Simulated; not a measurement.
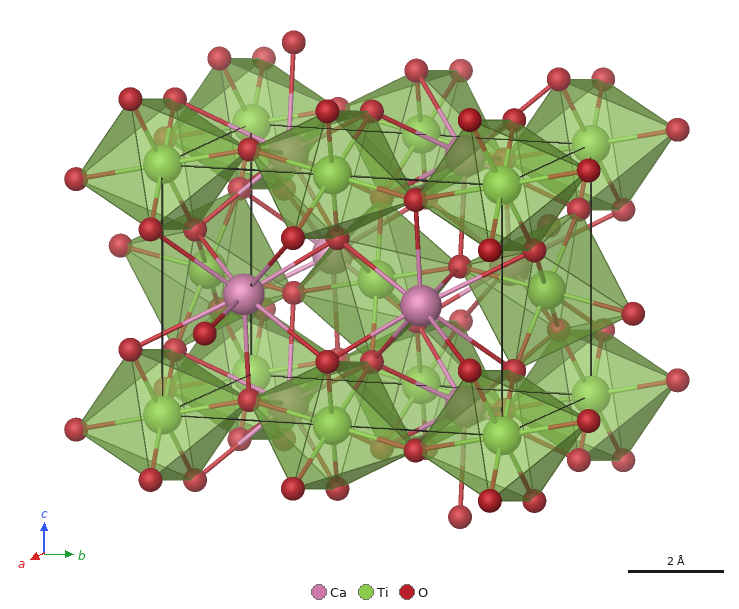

Crystal structure, polyhedral style, seen slightly off an axis. The wireframe shows the conventional unit cell. A few atoms beyond the faces are included.

CaTiO3, space group Pnma (No. 62), a = 5.451 Å, b = 7.624 Å, c = 5.361 Å, α = 90.00°, β = 90.00°, γ = 90.00°. Its origin is a structure listed in the Materials Project. Earlier steps of the study may have refined or changed the cell and positions. An electronic-structure calculation with the program was run on it.

This one geometry was computed with an electronic-structure code (DFT, plane waves, PAW) at four levels of theory: PBE, r2SCAN, PBE0 and HSE06. It was relaxed beforehand with r2SCAN.

### Which level gives the highest pressure at this volume, and what does that say about its equilibrium volume?

Highest: PBE (4.4 GPa), which points to the largest equilibrium volume. Lowest, with the smallest volume: PBE0 (-1.6 GPa) and HSE06 (-1.5 GPa). Levels within 0.5 GPa of each other can't be told apart.

### How does the band gap change with the level of theory?

PBE: a gap of 2.44 eV, direct; r2SCAN: a gap of 2.83 eV, direct; HSE06: a gap of 3.92 eV, direct; PBE0: a gap of 4.65 eV, direct.

### Collect the results in a table.

| level | cutoff (eV) | k-mesh of the run's cell | gap (eV) | pressure (GPa) |
| --- | --- | --- | --- | --- |
| PBE | 420 | 6×4×6 | 2.44 | 4.4 |
| r2SCAN | 500 | 6×4×6 | 2.83 | 0.0 |
| PBE0 | 420 | 4×2×4 | 4.65 | -1.6 |
| HSE06 | 420 | 4×2×4 | 3.92 | -1.5 |

Gaps are taken on the k-mesh, the band path or extra points of each run.

Wall times with 20 atoms in the input: r2SCAN single point, 11 s; PBE band structure, 12 s; PBE0 single point, 1.7 min; HSE06 single point, 2.5 min. They ran on one NVIDIA H100 GPU, with 2 threads of AMD EPYC 7R13 (Zen 3). Each time covers all that its run computed. The hosts were shared, and the program was a development build.
